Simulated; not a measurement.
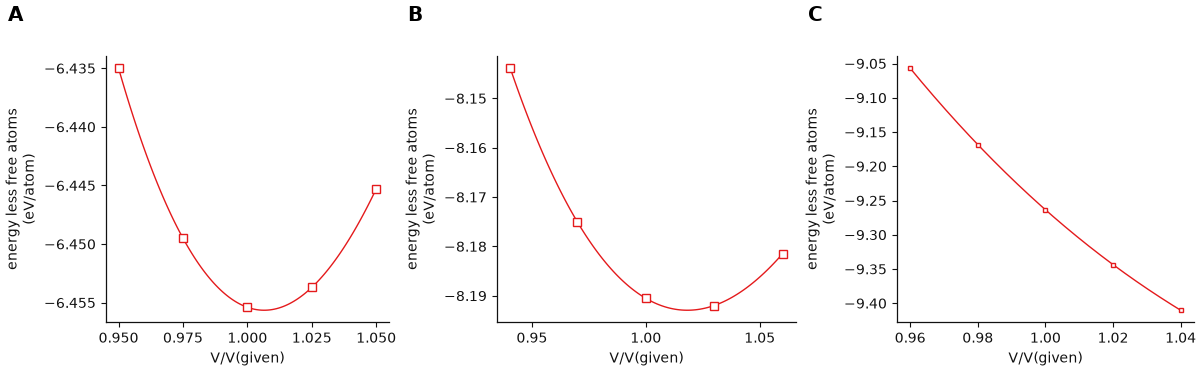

Each panel shows the energy less free atoms against V/V(given) for one of these solids: BP, F-43m (No. 216), 11.7 Å³/atom; WN, Fm-3m (No. 225), 8.8 Å³/atom; YN, Fm-3m (No. 225), 14.5 Å³/atom.

Computed with an electronic-structure code: periodic Kohn-Sham DFT of a crystal at fixed atoms, scaled to the stated factor times the given cell; pressure positive in compression, energy less spherical unpolarised free atoms. Level: PBE.

Match the panels to the solids.

A is BP (energy less free atoms from −6.4554 eV/atom to −6.4350 eV/atom, V0 11.76 Å³/atom, B0 162 GPa); B is YN (energy less free atoms from −8.1920 eV/atom to −8.1439 eV/atom, V0 14.76 Å³/atom, B0 158 GPa); C is WN (energy less free atoms from −9.4102 eV/atom to −9.0569 eV/atom).

For WN, limits of the calculation: cell far from its zero-pressure volume; no spin-orbit coupling on heavy atoms; the volumes run don't bracket the minimum of the energy, so any equilibrium value is extrapolated.

For YN, limits of the calculation: small gap, it may come from the mesh.

Run times: 15 timed runs behind this (inputs of 2 atoms) needed 7.8 to 28 s of wall time each (median 12 s), on one thread (processor not recorded). The program was a development build.
